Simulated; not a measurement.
## Geometry relaxation, with input and output: BaPd2As2 (part 1 of 2)

- system: BaPd2As2 (5 atoms in the cell)
- method: DFT PBEsol, scalar-relativistic, plane waves, PAW, no spin polarisation

The structure derives from a Materials Project entry. Figures and captions count atoms from 1; the log counts them from 0 in places.

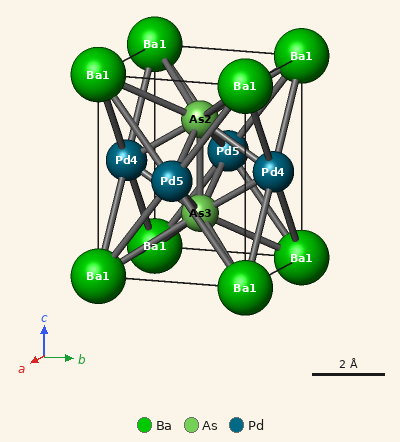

Fig. 1: The input geometry (ball-and-stick view of the cell of the calculation, seen slightly off an axis; atoms are numbered from 1 in the order of the input).

## Results in brief

| quantity | value |
| --- | --- |
| outcome | converged |
| space group (tolerance 0.01 Å) | P4/mmm (123) |
| electrons treated | 76 |
| free energy | −29305.8705 eV |
| Fermi energy | 13.525 eV |
| gap on the k-point mesh | none (metallic) |
| pressure | 0.02 GPa |
| final volume | 104.97 Å³ |
| largest force (length of the vector) at the end | 0.001 eV/Å |
| final cell | a = 4.330 Å, b = 4.330 Å, c = 5.600 Å, α = 90.00°, β = 90.00°, γ = 90.00° |
| hardware | 2 threads of Arm Neoverse V2, 24 GiB of memory available, shared host |
| wall time | 59 s (CPU time 1.9 min) |
| peak memory | 0.56 GiB |

## Input file
```yaml
crystal:
  lattice:
    - [4.4106355498, 0.0, 0.0]
    - [0.0, 4.4106355498, 0.0]
    - [0.0, 0.0, 5.7788803394]
  atoms:
    - { symbol: Ba, position: [0.0, 0.0, 0.0] }
    - { symbol: As, position: [0.5, 0.5, 0.7326041559] }
    - { symbol: As, position: [0.5, 0.5, 0.2673958441] }
    - { symbol: Pd, position: [0.5, 0.0, 0.5] }
    - { symbol: Pd, position: [0.0, 0.5, 0.5] }
basis:
  ecutwfc: 420
kpoints:
  mp_grid: { grid: [8, 8, 6] }
hamiltonian:
  xc: pbesol
scf:
  occupations: { method: gaussian, width: 0.1 }
output:
  forces: true
  stress: true
  eigenvalues: true
  write_density: true
  write_potential: true
  elf: true
  volumetric_format: npy
relax:
  adjacent_minimum: "off"
  f_tol: 0.005
  max_steps: 50
  cell: { stress_tol: 0.05 }
```

Launched with:
```bash
dft run input.yaml --threads 2 --pin off --max-ram 5120MiB --backend cpu --events-out ev --progress --plain --runs-dir out
```

## What the program printed
```
Engine: dft, aarch64-unknown-linux-gnu
Pseudopotentials: kind: paw
Pseudopotential: Ba, paw, valence charge 10, recommended cutoff 420 eV (normal), Ba.paw
Pseudopotential: As, paw, valence charge 15, recommended cutoff 420 eV (normal), As.paw
Pseudopotential: Pd, paw, valence charge 18, recommended cutoff 420 eV (normal), Pd.paw
Functional definition: PBEsol
  exchange = pbesol_x
  correlation = pbesol_c
Crystal: 5 atoms, lattice volume = 112.421 Å³
Basis set: ecut = 420 eV, 2203 PW (Γ), exchange–correlation on 60×60×80 points (8 copies of the dense FFT grid, shifted against one another)
Bands: 46, of which v1, the nominal top of the filled ones, is band 38 counted from 1 (37 counted from 0)
Symmetry: 16 space group operations
Space group: P4/mmm (ITA 123), of the structure as read, at distance tolerance 4.8e-5 Å
k-points: 60 of 384
Non-local potential: Ba, projectors of the file, l = 0: 3, l = 1: 2, l = 2: 2, l = 3: 2
Non-local potential: As, projectors of the file, l = 0: 2, l = 1: 2, l = 2: 3, l = 3: 1
Non-local potential: Pd, projectors of the file, l = 0: 2, l = 1: 2, l = 2: 2, l = 3: 1
PAW form: soft (Blöchl's): semilocal exchange-correlation on the pseudo side does not see the compensation charge
PAW frozen core: Ba, regenerated for the run's functional, and the local potential with it (the file was generated under x = pbe(κ = 0.804, μ = 0.2195149727645171), c = pbe(β = 0.06672455060314922))
PAW frozen core: As, regenerated for the run's functional, and the local potential with it (the file was generated under x = pbe(κ = 0.804, μ = 0.2195149727645171), c = pbe(β = 0.06672455060314922))
PAW frozen core: Pd, regenerated for the run's functional, and the local potential with it (the file was generated under x = pbe(κ = 0.804, μ = 0.2195149727645171), c = pbe(β = 0.06672455060314922))
PAW one-centre angular grid: Ba, 194 points (default); XC on 64 Gauss nodes
PAW one-centre angular grid: As, 590 points (default); XC on 64 Gauss nodes
PAW one-centre angular grid: Pd, 590 points (default); XC on 64 Gauss nodes
Initial density: superposition of atomic densities (neutral atoms: chi_scale 0, normalization atom), corrected by the library's trained network
Initial wavefunctions: pseudopotential atomic-orbital guess
Functional: x = pbesol(κ = 0.804, μ = 0.12345679012345678), c = pbesol(β = 0.046)
SCF iter   1: F=—  HF=-29305.788124 eV  |F-HF|=—  |Δ(HF+E_count)|=         —  Δρ=6.59e-3  dr2=3.84e-2  ethr=1.77e-3  ⟨swp⟩=8.0  Hψ=11441  notcnv=0  defer=14
preconditioner: auto → Kerker (q_TF=auto, 2.556 Å⁻¹)  [metal: Δε(μ)=0.012 eV  Ē_g=8.606 eV  σ=0.100 eV  W_gap=0.07  n_scr=28 (ndim 8)  ℏωp=21.6 eV  f_vac=0.004  D(μ)=2.29/eV (n_scr^D=14)]
SCF iter   2: F=—  HF=-29305.780055 eV  |F-HF|=—  |Δ(HF+E_count)|=   8.07e-3  Δρ=3.19e-3  dr2=1.16e-2  ethr=5.05e-5  ⟨swp⟩=2.8  Hψ=5332  notcnv=0  defer=19
SCF iter   3: F=—  HF=-29305.776803 eV  |F-HF|=—  |Δ(HF+E_count)|=   3.25e-3  Δρ=7.28e-4  dr2=2.10e-3  ethr=1.52e-5  ⟨swp⟩=2.0  Hψ=3604  notcnv=0  defer=19
SCF iter   4: F=—  HF=-29305.776479 eV  |F-HF|=—  |Δ(HF+E_count)|=   3.23e-4  Δρ=3.27e-4  dr2=4.71e-4  ethr=2.76e-6  ⟨swp⟩=2.5  Hψ=4217  notcnv=0  defer=19
SCF iter   5: F=—  HF=-29305.776370 eV  |F-HF|=—  |Δ(HF+E_count)|=   1.09e-4  Δρ=1.37e-4  dr2=6.35e-5  ethr=6.20e-7  ⟨swp⟩=2.0  Hψ=4691  notcnv=0  defer=19
SCF iter   6: F=—  HF=-29305.776372 eV  |F-HF|=—  |Δ(HF+E_count)|=   1.96e-6  Δρ=6.07e-5  dr2=1.01e-5  ethr=8.36e-8  ⟨swp⟩=2.0  Hψ=4616  notcnv=0  defer=19
SCF iter   7: F=—  HF=-29305.776370 eV  |F-HF|=—  |Δ(HF+E_count)|=   2.30e-6  Δρ=2.47e-5  dr2=1.05e-6  ethr=1.33e-8  ⟨swp⟩=2.0  Hψ=4434  notcnv=0  defer=19
SCF iter   8: F=—  HF=-29305.776370 eV  |F-HF|=—  |Δ(HF+E_count)|=   8.81e-8  Δρ=9.11e-6  dr2=2.00e-7  ethr=1.38e-9  ⟨swp⟩=2.0  Hψ=4716  notcnv=0  defer=19
SCF iter   9: F=-29305.776370 eV  HF=-29305.776370 eV  |F-HF|=4.31e-9  |Δ(HF+E_count)|=   5.56e-9  Δρ=2.37e-6  dr2=1.52e-8  ethr=1.32e-10  ⟨swp⟩=14.4  Hψ=19948  notcnv=0
SCF 1 converged in 9 iterations: F = -29305.776370 eV  dr2 = 1.52e-8
  greatest PAW one-centre occupation: 0.999 electrons in one spin orbital (limit 2), on the As atom at site 2 (counted from 0), in its partial waves of l = 2
relax step   1: F+E_penalty+E_count = -29305.77636981 eV  Δ(F+E_penalty+E_count) = +0.000e0 eV  max|allowed force component| = 2.510e-1 eV/Å  Δτ_max = 0.0000 Å  P = -4.229 GPa  Ω = 112.421 Å³  (9 SCF iters, dr2 threshold 1.00e-7 eV, accepted)
Crystal: 5 atoms, lattice volume = 103.792 Å³
Basis set: ecut = 420 eV, 2019 PW (Γ), exchange–correlation on 60×60×80 points (8 copies of the dense FFT grid, shifted against one another)
Initial density: handed on by an earlier stage of this run
Initial wavefunctions: those handed on with the density
iter 1 solved again at ethr=1.28e-3 eV; its pass at ethr=3.10e-3 eV (dr2=9.75e-1 eV) is discarded
SCF iter   1: F=—  HF=-29306.006086 eV  |F-HF|=—  |Δ(HF+E_count)|=         —  Δρ=1.92e-2  dr2=9.79e-1  ethr=1.28e-3  ⟨swp⟩=1.3  Hψ=14622  notcnv=0
preconditioner: auto → Kerker (q_TF=auto, 2.590 Å⁻¹)  [metal: Δε(μ)=0.010 eV  Ē_g=8.800 eV  σ=0.100 eV  W_gap=0.06  n_scr=28 (ndim 8)  ℏωp=22.5 eV  f_vac=0.000  D(μ)=3.64/eV (n_scr^D=28)]
SCF iter   2: F=—  HF=-29305.912669 eV  |F-HF|=—  |Δ(HF+E_count)|=   9.34e-2  Δρ=8.86e-3  dr2=2.87e-1  ethr=1.28e-3  ⟨swp⟩=2.1  Hψ=3505  notcnv=0
SCF iter   3: F=—  HF=-29305.868560 eV  |F-HF|=—  |Δ(HF+E_count)|=   4.41e-2  Δρ=2.68e-3  dr2=3.69e-2  ethr=3.78e-4  ⟨swp⟩=2.5  Hψ=4085  notcnv=0  defer=7
SCF iter   4: F=—  HF=-29305.861109 eV  |F-HF|=—  |Δ(HF+E_count)|=   7.45e-3  Δρ=7.67e-4  dr2=1.73e-3  ethr=4.85e-5  ⟨swp⟩=1.9  Hψ=4520  notcnv=0  defer=14
SCF iter   5: F=—  HF=-29305.860646 eV  |F-HF|=—  |Δ(HF+E_count)|=   4.62e-4  Δρ=2.42e-4  dr2=8.94e-5  ethr=2.28e-6  ⟨swp⟩=2.0  Hψ=4299  notcnv=0  defer=15
SCF iter   6: F=—  HF=-29305.860677 eV  |F-HF|=—  |Δ(HF+E_count)|=   3.05e-5  Δρ=9.40e-5  dr2=1.48e-5  ethr=1.18e-7  ⟨swp⟩=2.0  Hψ=4722  notcnv=0  defer=16
SCF iter   7: F=—  HF=-29305.860658 eV  |F-HF|=—  |Δ(HF+E_count)|=   1.90e-5  Δρ=4.47e-5  dr2=2.76e-6  ethr=1.95e-8  ⟨swp⟩=2.0  Hψ=4578  notcnv=0  defer=16
SCF iter   8: F=-29305.860658 eV  HF=-29305.860658 eV  |F-HF|=8.57e-8  |Δ(HF+E_count)|=   1.12e-8  Δρ=1.31e-5  dr2=3.00e-7  ethr=6.58e-10  ⟨swp⟩=12.8  Hψ=23194  notcnv=0
SCF 2 converged in 8 iterations: F = -29305.860658 eV  dr2 = 3.00e-7
relax step   2: F+E_penalty+E_count = -29305.86065783 eV  Δ(F+E_penalty+E_count) = -8.429e-2 eV  max|allowed force component| = 2.412e-1 eV/Å  Δτ_max = 0.0343 Å  P = +1.631 GPa  Ω = 103.792 Å³  energy of the carried Pulay correction = +1.302e-3 eV  (8 SCF iters, dr2 threshold 5.00e-7 eV, accepted)
Crystal: 5 atoms, lattice volume = 105.479 Å³
Basis set: ecut = 420 eV, 2043 PW (Γ), exchange–correlation on 60×60×80 points (8 copies of the dense FFT grid, shifted against one another)
iter 1 solved again at ethr=3.99e-5 eV; its pass at ethr=3.10e-3 eV (dr2=3.03e-2 eV) is discarded
SCF iter   1: F=—  HF=-29305.875927 eV  |F-HF|=—  |Δ(HF+E_count)|=         —  Δρ=3.48e-3  dr2=3.15e-2  ethr=3.99e-5  ⟨swp⟩=1.8  Hψ=13039  notcnv=0
preconditioner: auto → Kerker (q_TF=auto, 2.583 Å⁻¹)  [metal: Δε(μ)=0.007 eV  Ē_g=8.926 eV  σ=0.100 eV  W_gap=0.04  n_scr=28 (ndim 8)  ℏωp=22.3 eV  f_vac=0.000  D(μ)=1.36/eV (n_scr^D=6)]
SCF iter   2: F=—  HF=-29305.872203 eV  |F-HF|=—  |Δ(HF+E_count)|=   3.72e-3  Δρ=1.57e-3  dr2=9.51e-3  ethr=3.99e-5  ⟨swp⟩=1.1  Hψ=2766  notcnv=0
SCF iter   3: F=—  HF=-29305.870558 eV  |F-HF|=—  |Δ(HF+E_count)|=   1.64e-3  Δρ=4.49e-4  dr2=1.14e-3  ethr=1.25e-5  ⟨swp⟩=1.9  Hψ=3572  notcnv=0
SCF iter   4: F=—  HF=-29305.870303 eV  |F-HF|=—  |Δ(HF+E_count)|=   2.56e-4  Δρ=1.51e-4  dr2=6.03e-5  ethr=1.51e-6  ⟨swp⟩=2.0  Hψ=4590  notcnv=0
SCF iter   5: F=—  HF=-29305.870325 eV  |F-HF|=—  |Δ(HF+E_count)|=   2.29e-5  Δρ=4.82e-5  dr2=5.79e-6  ethr=7.94e-8  ⟨swp⟩=2.3  Hψ=4767  notcnv=0
SCF iter   6: F=—  HF=-29305.870323 eV  |F-HF|=—  |Δ(HF+E_count)|=   1.99e-6  Δρ=2.40e-5  dr2=9.68e-7  ethr=7.62e-9  ⟨swp⟩=2.0  Hψ=4733  notcnv=0
SCF iter   7: F=-29305.870323 eV  HF=-29305.870323 eV  |F-HF|=3.47e-8  |Δ(HF+E_count)|=   5.82e-7  Δρ=9.69e-6  dr2=1.44e-7  ethr=6.58e-10  ⟨swp⟩=11.6  Hψ=25167  notcnv=0
SCF 3 converged in 7 iterations: F = -29305.870323 eV  dr2 = 1.44e-7
relax step   3: F+E_penalty+E_count = -29305.87032285 eV  Δ(F+E_penalty+E_count) = -9.665e-3 eV  max|allowed force component| = 7.166e-2 eV/Å  Δτ_max = 0.0037 Å  P = -0.060 GPa  Ω = 105.479 Å³  energy of the carried Pulay correction = +1.039e-3 eV  (7 SCF iters, dr2 threshold 5.00e-7 eV, accepted)
Crystal: 5 atoms, lattice volume = 105.101 Å³
iter 1 solved again at ethr=1.88e-6 eV; its pass at ethr=3.10e-3 eV (dr2=1.43e-3 eV) is discarded
SCF iter   1: F=—  HF=-29305.871965 eV  |F-HF|=—  |Δ(HF+E_count)|=         —  Δρ=9.19e-4  dr2=1.42e-3  ethr=1.88e-6  ⟨swp⟩=2.3  Hψ=12461  notcnv=0
preconditioner: auto → Kerker (q_TF=auto, 2.585 Å⁻¹)  [metal: Δε(μ)=0.020 eV  Ē_g=8.886 eV  σ=0.100 eV  W_gap=0.11  n_scr=28 (ndim 8)  ℏωp=22.3 eV  f_vac=0.000  D(μ)=1.11/eV (n_scr^D=2)]
SCF iter   2: F=—  HF=-29305.871780 eV  |F-HF|=—  |Δ(HF+E_count)|=   1.84e-4  Δρ=5.13e-4  dr2=5.67e-4  ethr=1.87e-6  ⟨swp⟩=1.1  Hψ=2771  notcnv=0
SCF iter   3: F=—  HF=-29305.871641 eV  |F-HF|=—  |Δ(HF+E_count)|=   1.39e-4  Δρ=1.31e-4  dr2=8.05e-5  ethr=7.46e-7  ⟨swp⟩=2.2  Hψ=4535  notcnv=0
SCF iter   4: F=—  HF=-29305.871665 eV  |F-HF|=—  |Δ(HF+E_count)|=   2.37e-5  Δρ=6.49e-5  dr2=8.64e-6  ethr=1.06e-7  ⟨swp⟩=2.1  Hψ=4741  notcnv=0
SCF iter   5: F=—  HF=-29305.871662 eV  |F-HF|=—  |Δ(HF+E_count)|=   2.54e-6  Δρ=2.76e-5  dr2=1.24e-6  ethr=1.14e-8  ⟨swp⟩=2.0  Hψ=4584  notcnv=0
SCF iter   6: F=-29305.871662 eV  HF=-29305.871662 eV  |F-HF|=8.49e-8  |Δ(HF+E_count)|=   4.72e-7  Δρ=1.05e-5  dr2=1.82e-7  ethr=4.22e-10  ⟨swp⟩=11.5  Hψ=25103  notcnv=0
SCF 4 converged in 6 iterations: F = -29305.871662 eV  dr2 = 1.82e-7
relax step   4: F+E_penalty+E_count = -29305.87166188 eV  Δ(F+E_penalty+E_count) = -1.339e-3 eV  max|allowed force component| = 1.068e-2 eV/Å  Δτ_max = 0.0111 Å  P = -0.022 GPa  Ω = 105.101 Å³  energy of the carried Pulay correction = +1.098e-3 eV  (6 SCF iters, dr2 threshold 3.21e-7 eV, accepted)
Crystal: 5 atoms, lattice volume = 104.972 Å³
Basis set: ecut = 420 eV, 2035 PW (Γ), exchange–correlation on 60×60×80 points (8 copies of the dense FFT grid, shifted against one another)
iter 1 solved again at ethr=2.36e-7 eV; its pass at ethr=3.10e-3 eV (dr2=1.79e-4 eV) is discarded
SCF iter   1: F=—  HF=-29305.871782 eV  |F-HF|=—  |Δ(HF+E_count)|=         —  Δρ=3.26e-4  dr2=1.51e-4  ethr=2.36e-7  ⟨swp⟩=2.9  Hψ=12510  notcnv=0
preconditioner: auto → Kerker (q_TF=auto, 2.585 Å⁻¹)  [metal: Δε(μ)=0.026 eV  Ē_g=8.894 eV  σ=0.100 eV  W_gap=0.15  n_scr=28 (ndim 8)  ℏωp=22.3 eV  f_vac=0.000  D(μ)=1.04/eV (n_scr^D=2)]
SCF iter   2: F=—  HF=-29305.871767 eV  |F-HF|=—  |Δ(HF+E_count)|=   1.48e-5  Δρ=1.86e-4  dr2=6.46e-5  ethr=1.98e-7  ⟨swp⟩=1.5  Hψ=2809  notcnv=0
SCF iter   3: F=—  HF=-29305.871789 eV  |F-HF|=—  |Δ(HF+E_count)|=   2.17e-5  Δρ=4.30e-5  dr2=7.94e-6  ethr=8.50e-8  ⟨swp⟩=2.1  Hψ=4723  notcnv=0
SCF iter   4: F=—  HF=-29305.871782 eV  |F-HF|=—  |Δ(HF+E_count)|=   6.69e-6  Δρ=2.15e-5  dr2=8.22e-7  ethr=1.04e-8  ⟨swp⟩=2.2  Hψ=4880  notcnv=0
SCF iter   5: F=—  HF=-29305.871782 eV  |F-HF|=—  |Δ(HF+E_count)|=   2.62e-7  Δρ=7.92e-6  dr2=1.00e-7  ethr=1.08e-9  ⟨swp⟩=2.0  Hψ=4582  notcnv=0
SCF iter   6: F=-29305.871782 eV  HF=-29305.871782 eV  |F-HF|=1.07e-8  |Δ(HF+E_count)|=   4.75e-8  Δρ=3.48e-6  dr2=1.98e-8  ethr=3.39e-11  ⟨swp⟩=9.9  Hψ=19896  notcnv=0
SCF 5 converged in 6 iterations: F = -29305.871782 eV  dr2 = 1.98e-8
relax step   5: F+E_penalty+E_count = -29305.87178179 eV  Δ(F+E_penalty+E_count) = -1.199e-4 eV  max|allowed force component| = 1.013e-3 eV/Å  Δτ_max = 0.0034 Å  P = +0.009 GPa  Ω = 104.972 Å³  energy of the carried Pulay correction = +1.118e-3 eV  (6 SCF iters, dr2 threshold 2.58e-8 eV, accepted)
Initial wavefunctions: pseudopotential atomic-orbital guess (no wavefunctions were taken with the density)
iter 1 solved again at ethr=2.14e-6 eV; its pass at ethr=3.10e-3 eV (dr2=1.62e-3 eV) is discarded
SCF iter   1: F=—  HF=-29305.870469 eV  |F-HF|=—  |Δ(HF+E_count)|=         —  Δρ=9.40e-5  dr2=1.62e-6  ethr=2.14e-6  ⟨swp⟩=2.9  Hψ=17308  notcnv=0
eigensolver tolerance schedule: the retry pair's looser diagonalisation over-reported the residual by 1004.89 of it (diagonalisation noise at 2.26 of the residual, at the tolerance the schedule requests for it); recorded, not acted on — ethr = c·dr2/N_el stays at c = 1.0e-1
preconditioner: auto → Kerker (q_TF=auto, 2.585 Å⁻¹)  [metal: Δε(μ)=0.030 eV  Ē_g=8.897 eV  σ=0.100 eV  W_gap=0.17  n_scr=28 (ndim 8)  ℏωp=22.3 eV  f_vac=0.000  D(μ)=1.04/eV (n_scr^D=2)]
SCF iter   2: F=—  HF=-29305.870506 eV  |F-HF|=—  |Δ(HF+E_count)|=   3.70e-5  Δρ=4.89e-5  dr2=5.78e-7  ethr=2.13e-9  ⟨swp⟩=2.8  Hψ=5243  notcnv=0
SCF iter   3: F=—  HF=-29305.870506 eV  |F-HF|=—  |Δ(HF+E_count)|=   1.39e-7  Δρ=1.45e-5  dr2=8.32e-8  ethr=7.60e-10  ⟨swp⟩=2.5  Hψ=5045  notcnv=0
SCF iter   4: F=—  HF=-29305.870506 eV  |F-HF|=—  |Δ(HF+E_count)|=   3.64e-9  Δρ=2.41e-6  dr2=6.40e-9  ethr=1.09e-10  ⟨swp⟩=2.0  Hψ=4336  notcnv=0
SCF iter   5: F=—  HF=-29305.870506 eV  |F-HF|=—  |Δ(HF+E_count)|=   1.95e-9  Δρ=9.34e-7  dr2=1.80e-9  ethr=8.43e-12  ⟨swp⟩=2.0  Hψ=4532  notcnv=0
SCF iter   6: F=—  HF=-29305.870506 eV  |F-HF|=—  |Δ(HF+E_count)|=  5.20e-10  Δρ=2.37e-7  dr2=2.17e-10  ethr=2.36e-12  ⟨swp⟩=2.3  Hψ=3956  notcnv=0
SCF iter   7: F=-29305.870506 eV  HF=-29305.870506 eV  |F-HF|=1.09e-11  |Δ(HF+E_count)|=  5.09e-11  Δρ=7.77e-8  dr2=1.68e-11  ethr=1.00e-12  ⟨swp⟩=6.1  Hψ=13985  notcnv=0
SCF 6 converged in 7 iterations: F = -29305.870506 eV  dr2 = 1.68e-11
relax step   6: F+E_penalty+E_count = -29305.87050635 eV  Δ(F+E_penalty+E_count) = +1.275e-3 eV  max|allowed force component| = 1.192e-3 eV/Å  Δτ_max = 0.0000 Å  P = +0.016 GPa  Ω = 104.972 Å³  stress off target by 4.07e-2 GPa  SCF on the basis re-selected at this cell (its energy is not comparable with the rows above)  (7 SCF iters)
```

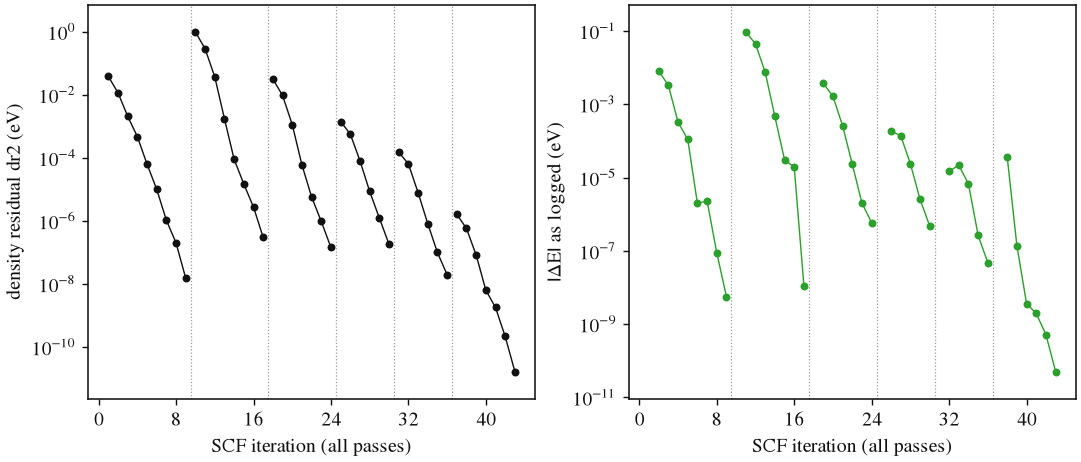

Fig. 2: Convergence of the self-consistent field: density residual dr2 and size of the energy change against the SCF iteration. The dotted lines part the SCF passes of the relaxation: geometry steps, rejected trials and re-solves on a re-selected basis. The 6 passes take 6 to 9 iterations each, 43 in all.
